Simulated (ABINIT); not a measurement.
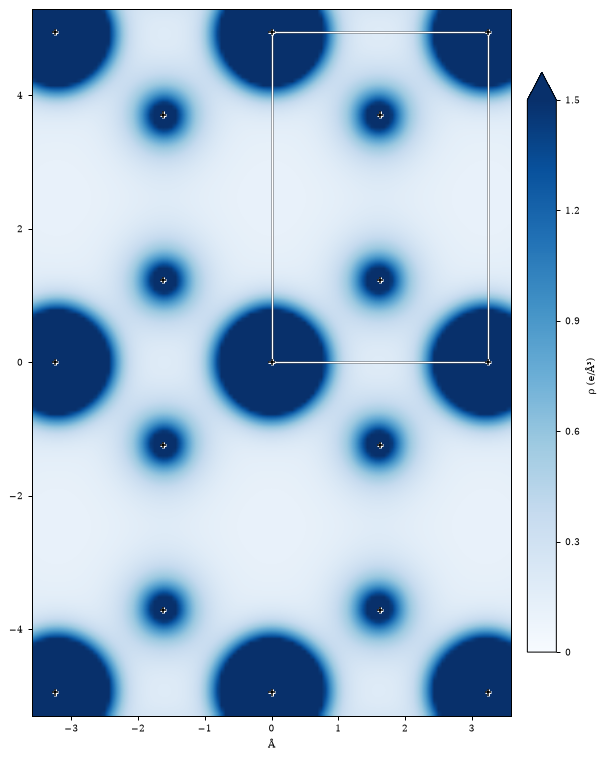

The valence charge density (pseudo) on a plane through atoms (crosses mark nuclei in the plane).

Theory: Kohn-Sham DFT of a periodic cell, PBE, JTH PAW PBE v2.0 in ABINIT.

Candidates:
A. ZrH, a = 3.24 Å, b = 3.24 Å, c = 4.95 Å, α = 90.00°, β = 90.00°, γ = 90.00°. Space group P4₂/mmc.
B. In2Pt, a = 6.36 Å, b = 6.36 Å, c = 6.36 Å, α = 90.00°, β = 90.00°, γ = 90.00°. Space group Fm-3m; computed pressure about 5 GPa in this cell.
C. CdS, a = 5.83 Å, b = 5.83 Å, c = 5.83 Å, α = 90.00°, β = 90.00°, γ = 90.00°. Space group F-43m; computed pressure about 3 GPa in this cell.

Which candidate gave the map?

Answer. Candidate A: ZrH on the (100) plane of the conventional cell, which holds Zr and H. Zr–H (2.04 Å): ρ at the midpoint is about 0.52 e/Å³.

Time and hardware: 3 timed runs behind this (PBE single point; inputs of 2 to 4 atoms) needed 35 to 56 s of wall time each, on one thread of Arm Neoverse V1 or Arm Neoverse V2. Launch command: `abinit run.abi > log 2>&1`. The hosts were shared, so the times are rough.
